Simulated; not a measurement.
**Geometry relaxation, with input and output: Ba$_{2}$ZnWO$_{6}$ (part 1 of 2)**

System: Ba$_{2}$ZnWO$_{6}$ (10 atoms in the cell).
Method: DFT, r2SCAN, plane waves, PAW, no spin polarisation.

The structure derives from an entry of the Crystallography Open Database. The geometry comes from this level: PBE.

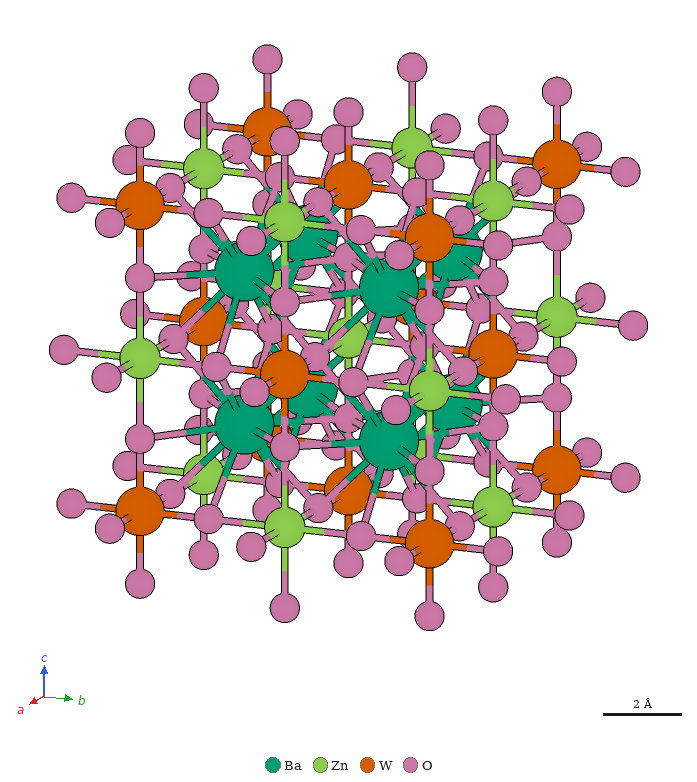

The input geometry (ball-and-stick view of the cell 4 times as large as that of the calculation, set on its symmetry axes, seen slightly off an axis; bonded neighbours outside the cell are drawn too). An atom can appear more than once, as a periodic image.

**Key numbers**

```tsv
quantity	value
outcome	converged
space group (tolerance 0.01 Å)	Fm-3m (225)
electrons treated	82
free energy	−29074.8375 eV
Fermi energy	11.417 eV
pressure	0.00 GPa
final volume	134.16 Å³
largest force (length of the vector) at the end	0.004 eV/Å
final cell	a = 5.746 Å, b = 5.746 Å, c = 5.746 Å, α = 60.00°, β = 60.00°, γ = 60.00°
hardware	2 threads of AMD EPYC (Zen 3), 264 GiB of memory available, shared host
wall time	22 s (CPU time 43 s)
peak memory	1.1 GiB
```

Spin–orbit coupling is left out, which matters for W.

**The input**
```yaml
crystal:
  lattice:
    - [0.0, 4.0989624931, 4.0989624931]
    - [4.0989624931, 0.0, 4.0989624931]
    - [4.0989624931, 4.0989624931, 0.0]
  atoms:
    - { symbol: Ba, position: [0.25, 0.25, 0.25] }
    - { symbol: Ba, position: [0.75, 0.75, 0.75] }
    - { symbol: Zn, position: [0.5, 0.5, 0.5] }
    - { symbol: W, position: [0.0, 0.0, 0.0] }
    - { symbol: O, position: [0.7631834794, 0.2368165206, 0.2368165206] }
    - { symbol: O, position: [0.2368165206, 0.7631834794, 0.2368165206] }
    - { symbol: O, position: [0.2368165206, 0.7631834794, 0.7631834794] }
    - { symbol: O, position: [0.7631834794, 0.2368165206, 0.7631834794] }
    - { symbol: O, position: [0.2368165206, 0.2368165206, 0.7631834794] }
    - { symbol: O, position: [0.7631834794, 0.7631834794, 0.2368165206] }
kpoints:
  mp_grid: { grid: [6, 6, 6] }
hamiltonian:
  xc: r2scan
scf:
  occupations: { method: fermi_dirac, width: 0.02 }
relax:
  f_tol: 0.005
  cell: {}
```

Command:
```bash
dft run input.yaml --threads 2 --pin off --max-ram 18432MiB --backend cpu --events-out ev --progress --plain --runs-dir out
```

**Log**
```
Engine: dft, x86_64-unknown-linux-gnu
Pseudopotentials: kind: paw
Pseudopotential: Ba, paw, valence charge 10, recommended cutoff 500 eV (meta_gga), Ba.paw
Pseudopotential: Zn, paw, valence charge 12, recommended cutoff 500 eV (meta_gga), Zn.paw
Pseudopotential: W, paw, valence charge 14, recommended cutoff 500 eV (meta_gga), W.paw
Pseudopotential: O, paw, valence charge 6, recommended cutoff 500 eV (meta_gga), O.paw
Functional definition: r2SCAN
  parameter k0 = 0.174
  parameter k1 = 0.065
  parameter a1 = 4.9479
  exchange = r2scan_x(k0 = k0, k1 = k1, a1 = a1)
  correlation = r2scan_c
Crystal: 10 atoms, lattice volume = 137.737 Å³
Basis set: ecut = 500 eV, 3479 PW (Γ), exchange–correlation on 180×180×180 points (64 copies of the dense FFT grid, shifted against one another)
Bands: 51, of which v1, the nominal top of the filled ones, is band 41 counted from 1 (40 counted from 0)
Symmetry: 48 space group operations
Space group: Fm-3m (ITA 225), of the structure as read, at distance tolerance 5.2e-5 Å
k-points: 16 of 216
Non-local potential: Ba, projectors of the file, l = 0: 3, l = 1: 2, l = 2: 2, l = 3: 2
Non-local potential: Zn, projectors of the file, l = 0: 2, l = 1: 2, l = 2: 3, l = 3: 1
Non-local potential: W, projectors of the file, l = 0: 3, l = 1: 2, l = 2: 2, l = 3: 1
Non-local potential: O, projectors of the file, l = 0: 2, l = 1: 2, l = 2: 1
PAW form: soft (Blöchl's): semilocal exchange-correlation on the pseudo side does not see the compensation charge
PAW frozen core: Ba, regenerated for the run's functional (the file was generated under x = pbe(κ = 0.804, μ = 0.2195149727645171), c = pbe(β = 0.06672455060314922))
PAW frozen core: Zn, regenerated for the run's functional (the file was generated under x = pbe(κ = 0.804, μ = 0.2195149727645171), c = pbe(β = 0.06672455060314922))
PAW frozen core: W, regenerated for the run's functional (the file was generated under x = pbe(κ = 0.804, μ = 0.2195149727645171), c = pbe(β = 0.06672455060314922))
PAW frozen core: O, regenerated for the run's functional (the file was generated under x = pbe(κ = 0.804, μ = 0.2195149727645171), c = pbe(β = 0.06672455060314922))
PAW one-centre angular grid: Ba, 302 points (default); XC on 160 Gauss nodes
PAW one-centre angular grid: Zn, 590 points (default); XC on 261 of its mesh's 2673 points in the sphere
PAW one-centre angular grid: W, 590 points (default); XC on 160 Gauss nodes
PAW one-centre angular grid: O, 302 points (default); XC on 160 Gauss nodes
Initial density: superposition of atomic densities (neutral atoms: chi_scale 0, normalization atom), corrected by the library's trained network
Initial wavefunctions: pseudopotential atomic-orbital guess
Functional: x = r2scan, c = r2scan; τ floored in thin density (d = 2e-4 eV/Å³)
SCF iter   1: F=—  HF=-29074.599357 eV  |F-HF|=—  |Δ(HF+E_count)|=         —  Δρ=1.26e-2  dr2=2.38e-1  dr2_τ=4.35e-1  ethr=1.77e-3  ⟨swp⟩=9.5  Hψ=3784  notcnv=0  defer=2
preconditioner: auto → Resta (q_TF=auto, 2.502 Å⁻¹)  ε∞=4.7  [insulator: Δε(μ)=3.630 eV  Ē_g=14.246 eV  σ=0.020 eV  W_gap=1.00  n_scr=26 (ndim 8)  ℏωp=27.2 eV  f_vac=0.000  D(μ)=0.00/eV (n_scr^D=0)  ε∞_Penn≈4.7]
SCF iter   2: F=—  HF=-29074.796285 eV  |F-HF|=—  |Δ(HF+E_count)|=   1.97e-1  Δρ=5.02e-3  dr2=1.70e-2  dr2_τ=1.18e-2  ethr=2.90e-4  ⟨swp⟩=3.0  Hψ=1652  notcnv=0  defer=65
SCF iter   3: F=—  HF=-29074.794516 eV  |F-HF|=—  |Δ(HF+E_count)|=   1.77e-3  Δρ=2.93e-3  dr2=7.24e-3  dr2_τ=4.60e-4  ethr=2.07e-5  ⟨swp⟩=2.4  Hψ=1218  notcnv=0  defer=49
automatic band count: iteration 3 solves 50 bands in place of 51: the levels show a gap, and the empty bands left out lie too high to hold charge; the band table lists the bands solved (type scf.n_extra_bands for more)
SCF iter   4: F=—  HF=-29074.793187 eV  |F-HF|=—  |Δ(HF+E_count)|=   1.33e-3  Δρ=5.31e-4  dr2=1.95e-4  dr2_τ=3.72e-5  ethr=8.83e-6  ⟨swp⟩=2.4  Hψ=1461  notcnv=0  defer=49
SCF iter   5: F=—  HF=-29074.793142 eV  |F-HF|=—  |Δ(HF+E_count)|=   4.45e-5  Δρ=2.48e-4  dr2=4.50e-5  dr2_τ=9.61e-6  ethr=2.37e-7  ⟨swp⟩=2.0  Hψ=1368  notcnv=0  defer=49
SCF iter   6: F=—  HF=-29074.793263 eV  |F-HF|=—  |Δ(HF+E_count)|=   1.21e-4  Δρ=8.78e-5  dr2=1.17e-5  dr2_τ=1.11e-6  ethr=5.49e-8  ⟨swp⟩=2.0  Hψ=1344  notcnv=0  defer=49
SCF iter   7: F=—  HF=-29074.793262 eV  |F-HF|=—  |Δ(HF+E_count)|=   5.08e-7  Δρ=2.24e-5  dr2=8.45e-7  dr2_τ=3.54e-8  ethr=1.43e-8  ⟨swp⟩=2.0  Hψ=1081  notcnv=0  defer=49
SCF iter   8: F=-29074.793263 eV  HF=-29074.793263 eV  |F-HF|=5.17e-10  |Δ(HF+E_count)|=   1.55e-7  Δρ=5.29e-6  dr2=3.09e-8  dr2_τ=3.42e-9  ethr=1.22e-10  ⟨swp⟩=4.0  Hψ=3707  notcnv=0
SCF 1 converged in 8 iterations: F = -29074.793263 eV  dr2 = 3.09e-8
  greatest PAW one-centre occupation: 0.999 electrons in one spin orbital (limit 2), on the W atom at site 3 (counted from 0), in its partial waves of l = 0
relax step   1: F+E_penalty+E_count = -29074.79326251 eV  Δ(F+E_penalty+E_count) = +0.000e0 eV  max|allowed force component| = 2.221e-1 eV/Å  Δτ_max = 0.0000 Å  P = -4.082 GPa  Ω = 137.737 Å³  (8 SCF iters, dr2 threshold 1.00e-7 eV, accepted)
Crystal: 10 atoms, lattice volume = 133.410 Å³
Basis set: ecut = 500 eV, 3383 PW (Γ), exchange–correlation on 180×180×180 points (64 copies of the dense FFT grid, shifted against one another)
Initial density: handed on by an earlier stage of this run
Initial wavefunctions: those handed on with the density
iter 1 solved again at ethr=1.37e-5 eV; its pass at ethr=3.10e-3 eV (dr2=1.12e-2 eV) is discarded
SCF iter   1: F=—  HF=-29074.778714 eV  |F-HF|=—  |Δ(HF+E_count)|=         —  Δρ=3.19e-3  dr2=1.09e-2  dr2_τ=5.91e-2  ethr=1.37e-5  ⟨swp⟩=2.4  Hψ=3801  notcnv=0
automatic band count: iteration 1 solves 47 bands in place of 51: the levels show a gap, and the empty bands left out lie too high to hold charge; the band table lists the bands solved (type scf.n_extra_bands for more)
preconditioner: auto → Resta (q_TF=auto, 2.516 Å⁻¹)  ε∞=5.4  [insulator: Δε(μ)=3.515 eV  Ē_g=13.130 eV  σ=0.020 eV  W_gap=1.00  n_scr=26 (ndim 8)  ℏωp=27.7 eV  f_vac=0.000  D(μ)=0.00/eV (n_scr^D=0)  ε∞_Penn≈5.4]
SCF iter   2: F=—  HF=-29074.835803 eV  |F-HF|=—  |Δ(HF+E_count)|=   5.71e-2  Δρ=1.45e-3  dr2=1.99e-3  dr2_τ=2.58e-4  ethr=1.33e-5  ⟨swp⟩=3.1  Hψ=1505  notcnv=0
SCF iter   3: F=—  HF=-29074.836050 eV  |F-HF|=—  |Δ(HF+E_count)|=   2.47e-4  Δρ=6.78e-4  dr2=4.18e-4  dr2_τ=5.44e-5  ethr=2.43e-6  ⟨swp⟩=2.0  Hψ=1178  notcnv=0
SCF iter   4: F=—  HF=-29074.836086 eV  |F-HF|=—  |Δ(HF+E_count)|=   3.55e-5  Δρ=2.97e-4  dr2=7.89e-5  dr2_τ=1.11e-5  ethr=5.10e-7  ⟨swp⟩=2.0  Hψ=1099  notcnv=0
SCF iter   5: F=—  HF=-29074.836105 eV  |F-HF|=—  |Δ(HF+E_count)|=   1.96e-5  Δρ=1.08e-4  dr2=1.38e-5  dr2_τ=5.53e-7  ethr=9.62e-8  ⟨swp⟩=2.8  Hψ=1470  notcnv=0
SCF iter   6: F=—  HF=-29074.836109 eV  |F-HF|=—  |Δ(HF+E_count)|=   3.79e-6  Δρ=3.59e-5  dr2=2.40e-6  dr2_τ=3.02e-7  ethr=1.68e-8  ⟨swp⟩=2.0  Hψ=1293  notcnv=0
SCF iter   7: F=-29074.836109 eV  HF=-29074.836109 eV  |F-HF|=2.13e-8  |Δ(HF+E_count)|=   3.51e-7  Δρ=6.22e-6  dr2=6.24e-8  dr2_τ=2.45e-9  ethr=1.22e-9  ⟨swp⟩=4.8  Hψ=2988  notcnv=0
SCF 2 converged in 7 iterations: F = -29074.836109 eV  dr2 = 6.24e-8
relax step   2: F+E_penalty+E_count = -29074.83610873 eV  Δ(F+E_penalty+E_count) = -4.285e-2 eV  max|allowed force component| = 1.374e-1 eV/Å  Δτ_max = 0.0021 Å  P = +1.151 GPa  Ω = 133.410 Å³  energy of the carried Pulay correction = +1.771e-3 eV  (7 SCF iters, dr2 threshold 1.00e-6 eV, accepted)
Crystal: 10 atoms, lattice volume = 134.221 Å³
iter 1 solved again at ethr=6.23e-7 eV; its pass at ethr=3.10e-3 eV (dr2=5.11e-4 eV) is discarded
SCF iter   1: F=—  HF=-29074.836648 eV  |F-HF|=—  |Δ(HF+E_count)|=         —  Δρ=7.01e-4  dr2=4.48e-4  dr2_τ=2.77e-3  ethr=6.23e-7  ⟨swp⟩=2.1  Hψ=3697  notcnv=0
automatic band count: iteration 1 solves 47 bands in place of 51: the levels show a gap, and the empty bands left out lie too high to hold charge; the band table lists the bands solved (type scf.n_extra_bands for more)
preconditioner: auto → Resta (q_TF=auto, 2.513 Å⁻¹)  ε∞=5.5  [insulator: Δε(μ)=3.439 eV  Ē_g=13.039 eV  σ=0.020 eV  W_gap=1.00  n_scr=26 (ndim 8)  ℏωp=27.6 eV  f_vac=0.000  D(μ)=0.00/eV (n_scr^D=0)  ε∞_Penn≈5.5]
SCF iter   2: F=—  HF=-29074.839005 eV  |F-HF|=—  |Δ(HF+E_count)|=   2.36e-3  Δρ=3.06e-4  dr2=7.60e-5  dr2_τ=9.99e-6  ethr=5.46e-7  ⟨swp⟩=2.0  Hψ=1488  notcnv=0
SCF iter   3: F=—  HF=-29074.839015 eV  |F-HF|=—  |Δ(HF+E_count)|=   9.61e-6  Δρ=1.30e-4  dr2=1.45e-5  dr2_τ=1.90e-6  ethr=9.27e-8  ⟨swp⟩=2.0  Hψ=1286  notcnv=0
SCF iter   4: F=—  HF=-29074.839013 eV  |F-HF|=—  |Δ(HF+E_count)|=   1.50e-6  Δρ=6.14e-5  dr2=3.16e-6  dr2_τ=4.29e-7  ethr=1.76e-8  ⟨swp⟩=2.1  Hψ=1176  notcnv=0
SCF iter   5: F=-29074.839014 eV  HF=-29074.839014 eV  |F-HF|=1.51e-7  |Δ(HF+E_count)|=   5.03e-7  Δρ=3.04e-5  dr2=8.97e-7  dr2_τ=3.86e-8  ethr=1.22e-9  ⟨swp⟩=4.9  Hψ=2993  notcnv=0
SCF 3 converged in 5 iterations: F = -29074.839014 eV  dr2 = 8.97e-7
relax step   3: F+E_penalty+E_count = -29074.83901353 eV  Δ(F+E_penalty+E_count) = -2.905e-3 eV  max|allowed force component| = 1.235e-2 eV/Å  Δτ_max = 0.0010 Å  P = -0.042 GPa  Ω = 134.221 Å³  energy of the carried Pulay correction = +1.435e-3 eV  (5 SCF iters, dr2 threshold 1.00e-6 eV, accepted)
Crystal: 10 atoms, lattice volume = 134.165 Å³
iter 1 solved again at ethr=2.82e-9 eV; its pass at ethr=3.10e-3 eV (dr2=2.31e-6 eV) is discarded
SCF iter   1: F=—  HF=-29074.839054 eV  |F-HF|=—  |Δ(HF+E_count)|=         —  Δρ=4.66e-5  dr2=2.99e-6  dr2_τ=4.16e-5  ethr=2.82e-9  ⟨swp⟩=2.0  Hψ=3633  notcnv=0
automatic band count: iteration 1 solves 47 bands in place of 51: the levels show a gap, and the empty bands left out lie too high to hold charge; the band table lists the bands solved (type scf.n_extra_bands for more)
preconditioner: auto → Resta (q_TF=auto, 2.513 Å⁻¹)  ε∞=5.5  [insulator: Δε(μ)=3.446 eV  Ē_g=13.048 eV  σ=0.020 eV  W_gap=1.00  n_scr=26 (ndim 8)  ℏωp=27.6 eV  f_vac=0.000  D(μ)=0.00/eV (n_scr^D=0)  ε∞_Penn≈5.5]
SCF iter   2: F=—  HF=-29074.839063 eV  |F-HF|=—  |Δ(HF+E_count)|=   8.80e-6  Δρ=1.90e-5  dr2=3.77e-7  dr2_τ=5.88e-8  ethr=2.82e-9  ⟨swp⟩=2.0  Hψ=1392  notcnv=0
SCF iter   3: F=—  HF=-29074.839063 eV  |F-HF|=—  |Δ(HF+E_count)|=   4.19e-8  Δρ=1.04e-5  dr2=7.90e-8  dr2_τ=1.77e-8  ethr=4.60e-10  ⟨swp⟩=2.0  Hψ=1086  notcnv=0
SCF iter   4: F=-29074.839063 eV  HF=-29074.839063 eV  |F-HF|=2.63e-9  |Δ(HF+E_count)|=   1.55e-8  Δρ=3.86e-6  dr2=8.88e-9  dr2_τ=2.12e-9  ethr=1.16e-11  ⟨swp⟩=3.9  Hψ=3377  notcnv=0
SCF 4 converged in 4 iterations: F = -29074.839063 eV  dr2 = 8.88e-9
relax step   4: F+E_penalty+E_count = -29074.83906316 eV  Δ(F+E_penalty+E_count) = -4.962e-5 eV  max|allowed force component| = 3.729e-3 eV/Å  Δτ_max = 0.0004 Å  P = -0.003 GPa  Ω = 134.165 Å³  energy of the carried Pulay correction = +1.458e-3 eV  (4 SCF iters, dr2 threshold 9.53e-9 eV, accepted)
Initial wavefunctions: pseudopotential atomic-orbital guess (no wavefunctions were taken with the density)
iter 1 solved again at ethr=2.23e-7 eV; its pass at ethr=3.10e-3 eV (dr2=1.83e-4 eV) is discarded
```
